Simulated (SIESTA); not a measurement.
# Energy of HfS3 along an even scaling of the cell

System: HfS3 (8 atoms in the cell).
Method: Kohn-Sham DFT of a periodic cell, LDA, PseudoDojo 0.4 standard, converted to PSML, no spin polarisation (SIESTA 5.4.2).

The 7 runs differ only in the geometry, by an even scaling of the cell at fixed fractional positions. The structure derives from a Materials Project entry.

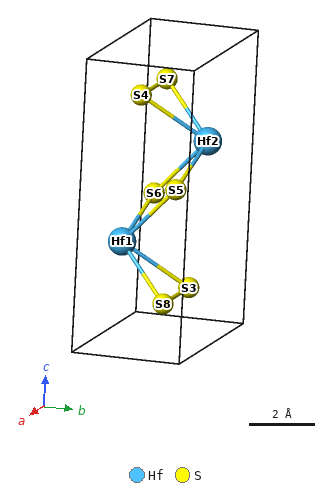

Figure 1. The structure of run 4 (ball-and-stick view of the cell of the calculation, seen slightly off an axis; atoms are numbered from 1 in the order of the input). An atom can appear more than once, as a periodic image.

**Input of run 4**
```
SystemName                      HfS3
SystemLabel                     HfS3
NumberOfSpecies                 2
NumberOfAtoms                   8
%block ChemicalSpeciesLabel
  1  72 Hf
  2  16 S
%endblock ChemicalSpeciesLabel

LatticeConstant                 1.0 Ang
%block LatticeVectors
     5.1340115123     0.0000000000     0.0000000000
     0.0000000000     3.5988844500     0.0000000000
    -1.2058819440     0.0000000000     9.0894540011
%endblock LatticeVectors
AtomicCoordinatesFormat         Fractional
%block AtomicCoordinatesAndAtomicSpecies
     0.7144151500     0.2500000000     0.3486404600  1  Hf
     0.2855848500     0.7500000000     0.6513595400  1  Hf
     0.4728427800     0.7500000000     0.1780485500  2  S
     0.5271572200     0.2500000000     0.8219514500  2  S
     0.7622976400     0.7500000000     0.5519010100  2  S
     0.2377023600     0.2500000000     0.4480989900  2  S
     0.1242709600     0.2500000000     0.8218152200  2  S
     0.8757290400     0.7500000000     0.1781847800  2  S
%endblock AtomicCoordinatesAndAtomicSpecies

%block kgrid.MonkhorstPack
    4   0   0  0.0
    0   5   0  0.0
    0   0   2  0.0
%endblock kgrid.MonkhorstPack
XC.Functional                   LDA
XC.Authors                      PW92
PAO.BasisSize                   DZP
PAO.EnergyShift                 0.003 Ry
Mesh.Cutoff                     800 Ry
OccupationFunction              FD
ElectronicTemperature           0.05 eV
MaxSCFIterations                120
SCF.MustConverge                false
SCF.Mixer.Method                Pulay
SCF.Mixer.Weight                0.25
SCF.Mixer.History               8
SCF.DM.Tolerance                5.0e-05
SCF.H.Tolerance                 1.0e-03 eV
WriteForces                     true
Charge.Mulliken                 end
%block PAO.Basis
  Hf 5
  n=5 0 2
    3.241 0.000
  n=6 0 2
    8.098 0.000
  n=5 1 2
    3.929 0.000
  n=6 1 1
    8.098
  n=5 2 2
    7.811 0.000
%endblock PAO.Basis
```

Command:
```bash
siesta < HfS3.fdf > HfS3.out 2>&1
```

Run 6 differs from it as follows:
```diff
-     5.1340115123     0.0000000000     0.0000000000
-     0.0000000000     3.5988844500     0.0000000000
-    -1.2058819440     0.0000000000     9.0894540011
+     5.2015720430     0.0000000000     0.0000000000
+     0.0000000000     3.6462436238     0.0000000000
+    -1.2217506315     0.0000000000     9.2090657968
```

**Results, with one run withheld**

| run | volume per atom (Å³) | free energy per atom, from the lowest run given (meV) | pressure (GPa) | gap on the mesh (eV) |
| --- | --- | --- | --- | --- |
| 1 | 19.733 | 5.78 | 3.49 | 0.73 |
| 2 | 20.153 | 0.00 | 0.99 | 0.78 |
| 3 | 20.573 | 0.42 | −1.25 | 0.83 |
| 4 | 20.993 | 6.40 | −3.26 | 0.87 |
| 5 | 21.413 | 17.37 | −5.07 | 0.91 |
| 6 | 21.833 | ? | ? | ? |
| 7 | 22.252 | 52.28 | −8.13 | 0.97 |

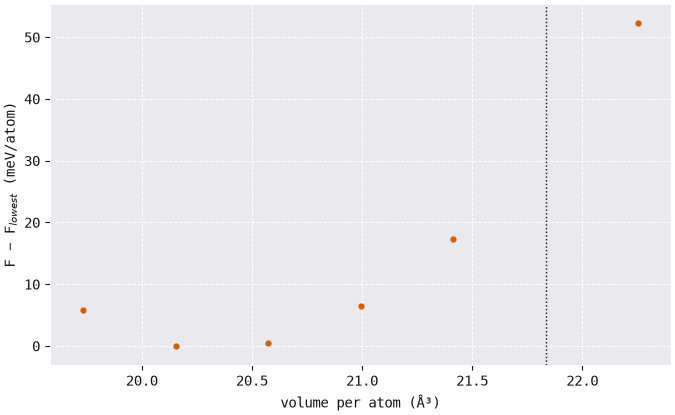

Figure 2. Free energy per atom of the runs given; the dotted line marks run 6.

Fit the runs given and predict run 6.

A cubic polynomial in V^(−2/3) (the Birch–Murnaghan form), fitted to the 6 runs given, misses them by under 0.01 meV per atom. With x = V^(−2/3) − 0.13211 Å⁻², it reads F = 3.385 − 3677.9 x + 8.6029e+05 x² + 6.8866e+05 x³ (meV per atom). At run 6 it gives 32.83 meV per atom, and the run itself gives 32.82. The slope of the fit gives a pressure −dF/dV of −6.70 GPa there, and the run prints −6.69 GPa. The fit has its minimum at 20.331 Å³ per atom, where V d²F/dV² gives 109 GPa. Cell shape and fractional positions are held, so this is the stiffness under even scaling; the relaxed bulk modulus wasn't computed and can be far lower in a crystal of layers, chains or molecules like this one. The gap on the mesh goes, without turning, from 0.73 eV in run 1 to 0.97 eV in run 7; run 6 has 0.94 eV. These are gaps of this functional on this mesh, which can miss the band edges; they aren't the measured gap.

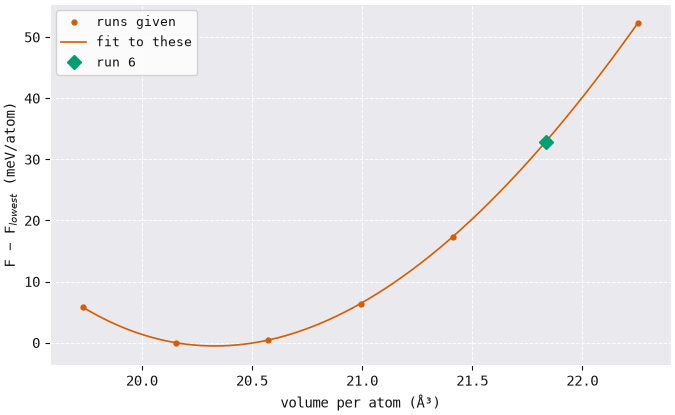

Figure 3. The fit and the withheld run.

**Some lines of the output (run 6)**
```
[...]
outcell: Cell volume (Ang**3)        :    174.6610
stepf: Fermi-Dirac step function
siesta: Etot    =     -4879.567486
siesta: FreeEng =     -4879.567486
        iscf     Eharris(eV)        E_KS(eV)     FreeEng(eV)     dDmax    Ef(eV) dHmax(eV)
siesta: E_KS(eV) =            -4885.2399
siesta: E_KS - E_eggbox =     -4885.2399
siesta: Etot    =     -4885.239934
siesta: FreeEng =     -4885.239945
siesta:         Fermi =      -5.205808
siesta: Cell volume =        174.660974 Ang**3
    Orbital volume contribution        =           6.519317 eV
```

Notes: Points of doubt noted for this run: mulliken charges of long orbitals. Spin–orbit coupling is left out, which matters for Hf. With a small basis of atomic orbitals these values can differ much from converged plane-wave results.

Time and hardware: 7 timed runs behind this (LDA single point; inputs of 8 atoms) needed 84 to 93 s of wall time each (median 89 s), on one thread of AMD EPYC 9R45 (Zen 5). Launch command of the longest: `siesta HfS3.fdf > HfS3.out 2>&1`. The hosts were shared with other jobs.
